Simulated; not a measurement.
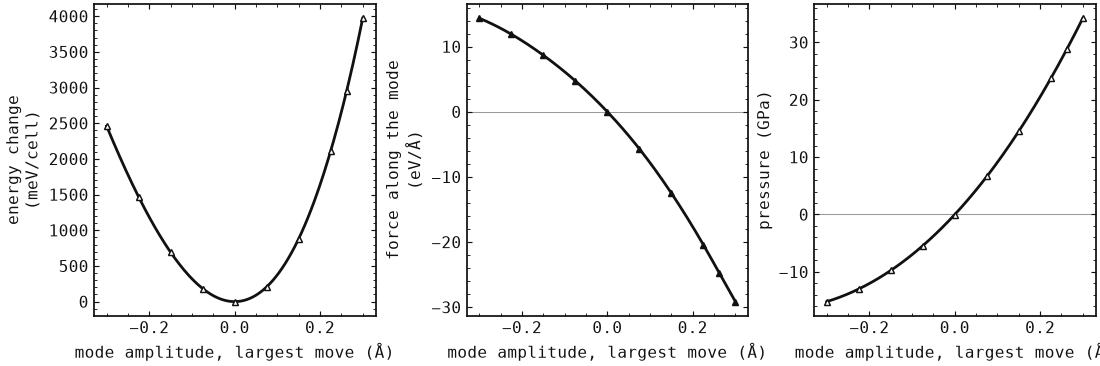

Plotted: energy change, force along the mode and pressure against mode amplitude for MoSe₂, space group P6_3/mmc (No. 194).

The given structure:
```
CELL_PARAMETERS angstrom
3.27700 0.00000 0.00000
-1.63850 2.83797 0.00000
0.00000 0.00000 12.73390
ATOMIC_POSITIONS crystal
Mo 0.66667 0.33333 0.25004
Mo 0.33333 0.66667 0.74996
Se 0.33333 0.66667 0.38150
Se 0.66667 0.33333 0.88143
Se 0.33333 0.66667 0.11857
Se 0.66667 0.33333 0.61850
```

Displacement pattern for amplitude 1 (x, y, z for each atom, in the order of the cell):
```json
{"atom": "Mo1", "x": "0.00", "y": "0.00", "z": "0.00"}
{"atom": "Mo2", "x": "0.00", "y": "0.00", "z": "0.00"}
{"atom": "Se3", "x": "0.00", "y": "0.00", "z": "-1.00"}
{"atom": "Se4", "x": "0.00", "y": "0.00", "z": "-1.00"}
{"atom": "Se5", "x": "0.00", "y": "0.00", "z": "1.00"}
{"atom": "Se6", "x": "0.00", "y": "0.00", "z": "1.00"}
```

How it was computed, with an electronic-structure code: a normal mode of the cell frozen into a crystal at growing amplitude, by plane-wave density functional theory with PAW datasets, free energies less that of the undisturbed cell, pressure positive in compression; scalar-relativistic. Level: PBE with D3(BJ), no spin polarisation.

- wave cutoff: 420 eV
- k mesh: 12×12×2
- occupations: Gaussian
- smearing width: 0.05 eV
- k shift: (0, 0, 0) (mesh steps)
- start: relaxed

Q: Is the given structure stable along this path?

A: Yes: the energy rises on both sides of the starting structure, which is therefore a minimum along this path.

Q: How does the force along the mode vary with mode amplitude?

A: It falls from 14.4 eV/Å at mode amplitude −0.3000 Å to −29.1 eV/Å at 0.3000 Å, and changes sign near 0.000 Å.

Note: gap closes along the scan on a mesh chosen for the insulator.

The computed values:

```csv
"mode amplitude, largest move (Å)",energy change (meV/cell),force along the mode (eV/Å),pressure (GPa)
-0.3000,2460.3,14.4,-15.2
-0.2250,1467.9,11.9,-13.0
-0.1500,691.7,8.7,-9.8
-0.0750,183.5,4.7,-5.4
0.0000,0.0,0.0,0.0
0.0750,206.9,-5.7,6.6
0.1500,881.3,-12.5,14.5
0.2250,2111.6,-20.4,23.7
0.2625,2955.5,-24.8,28.8
0.3000,3970.9,-29.1,34.2
```

Time and hardware: 10 of the runs behind this (PBE+D3(BJ) single point; inputs of 6 atoms) took 7.3 to 11 s of wall time each (median 8.9 s), on 2 threads of Intel Xeon at 2.7 GHz. Launch command: `dft run input.yaml --threads 2 --pin off --max-ram 5120MiB --backend cpu --events-out ev --progress --plain --runs-dir out`. The hosts were shared, and the program was a development build.
